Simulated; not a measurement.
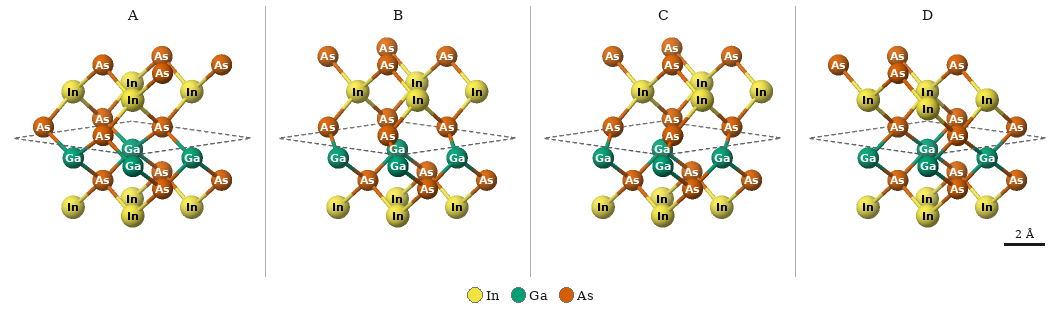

Frames of a one-coordinate scan of crystalline In2GaAs3 (I-4m2). The picture is a ball-and-stick view of the layers on both sides of the dashed plane, seen from the side, nearly along that plane.

Computed with an electronic-structure code, DFT r2SCAN, scalar-relativistic, plane waves, PAW. Set-up: plane-wave cutoff 500 eV; k-point mesh 8 × 8 × 2; occupations gaussian; smearing width 0.03 eV; no spin polarisation. Energies (free energies at the smearing named) are counted from the relaxed crystal.

Question: Which coordinate changes from frame to frame?

Answer: The crystal above a cut along the (0 0 1) plane of the conventional cell (between a plane of Ga below and one of As above, 1.35 Å apart) is slid rigidly by fractions of an in-plane lattice vector 5.95 Å long (a generalised stacking fault). In the frames the slip is 0.00 (A), 0.167 (B), 0.333 (C), 0.50 (D). One cut stands in each cell, which starts 18.0 Å high; nothing is relaxed, and the dashed outline marks the cut. Their energies are 0 mJ/m², 1496 mJ/m², 2931 mJ/m², 3187 mJ/m².

Time and hardware: 4 of the runs behind this (r2SCAN single point; inputs of 12 atoms) took 27 to 80 s of wall time each, on 2 threads of AMD EPYC 9R45 (Zen 5). The hosts were shared with other jobs. The program was a development build.
